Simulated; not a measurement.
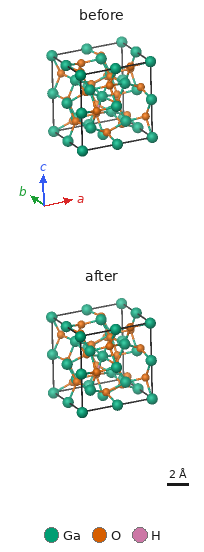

The structure of a defect cell of composition Ga$_{16}$HO$_{24}$ (cell charge +1) before (top) and after (bottom) a relaxation, at one scale.

Style: ball-and-stick. Shown: the cell of the calculation (origin shifted), slightly off an axis.

Case: H interstitial, charge +1, atoms relaxed at the host's cell.

These are results of DFT PBE, scalar-relativistic, plane waves, PAW, not measurements. (plane-wave cutoff 420 eV; k-point mesh 2 × 2 × 2; occupations gaussian; smearing width 0.01 eV; mesh shifted by (0.5, 0.5, 0.5); no spin polarisation; atoms relaxed in a fixed cell; force threshold 0.025 eV/Å; at most 45 steps)

> What changed between the two?

The energy falls by 0.727 eV per cell of the calculation in 4 accepted moves (5 points after the start). Largest force component: 1.7 eV/Å at the start, 0.015 eV/Å at the end. The line search rejected the trial step at point 4 of the run, counted from 0. The largest moves, 0.15 Å, are those of Ga atoms. Largest moves by element: Ga 0.15 Å, O 0.13 Å. H stays in place. The cell stays as it was. Among the contacts that change: Ga–H 1.968 → 2.119 Å, Ga–O 2.078 → 2.176 Å, Ga–O 2.096 → 2.026 Å, Ga–O 2.088 → 2.135 Å. Bond angles that change, for instance: O–Ga–O 160.4° → 169.7°, O–Ga–O 104.8° → 96.0°, O–Ga–O 92.9° → 86.3°. Cost: 24 s on 4 threads of Intel(R) Xeon(R) Platinum 8375C CPU @ 2.90GHz (Ice Lake), on a shared host, peak memory 1.2 GiB.

Limits of the set-up: the periodic images lie only 7.4 Å apart, so the values are limited by the cell's size; the cell is charged, on a uniform background, and energies carry no finite-size correction.
